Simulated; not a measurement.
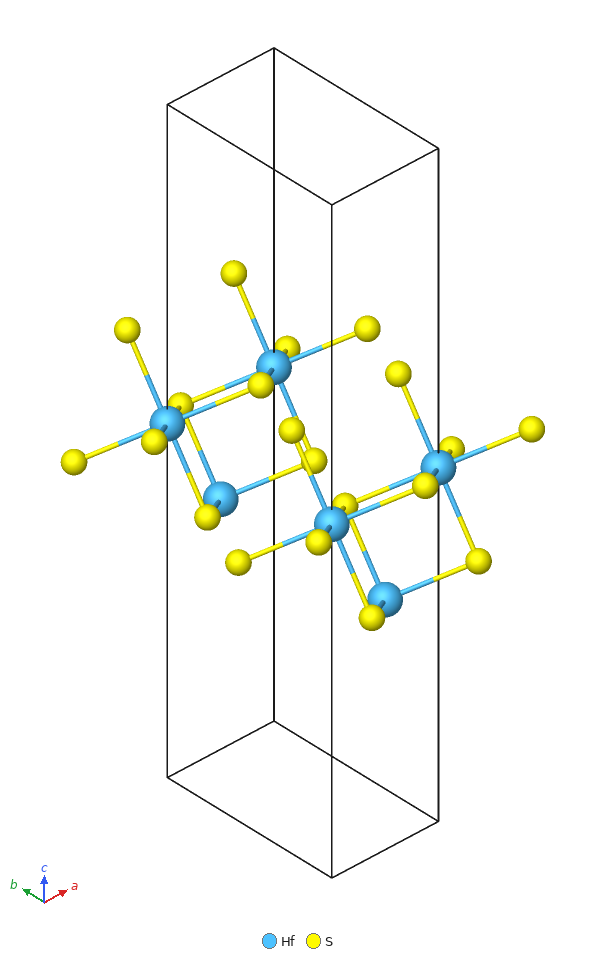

We look at a ball-and-stick model of the crystal from a general direction. The simulation cell is drawn as a box. Some neighbours outside the box are added.

Describe the arrangement of the atoms.

It has the composition HfS₂. Counting shared atoms by their share gives 2 Hf, 4 S, or 6 atoms. Hf takes two kinds of site: one a cell with three S in a trigonal pyramidal arrangement; one a cell with six S in an octahedral arrangement. Some metal-metal contacts may not be counted. Taking every contact within bonding distance, one finds S 1 to 3 (mean 2.2). Some metal-metal contacts may not be counted. The bonds build HfS2 chains along [100].

Its origin is a structure based on an entry of the Materials Project, from which, or from its relaxed cell, a slab was cut. Earlier steps of the study may have refined or changed the cell and positions. It was the input of a calculation with the program.

At this level of theory the cell isn't at rest (forces up to 3.2 eV/Å), so its distances can differ from those at equilibrium, the more so the softer the solid.

Time and hardware: the PBEsol single point behind this (6 atoms in its input) needed 14 s on one thread of AMD EPYC 9R45 (Zen 5), with a peak memory of 0.64 GiB. Command: `dft run input.yaml --threads 1 --pin off --max-ram 2560MiB --backend cpu --events-out ev --progress --plain --runs-dir out`. The host was shared with other jobs. The program was a development build.
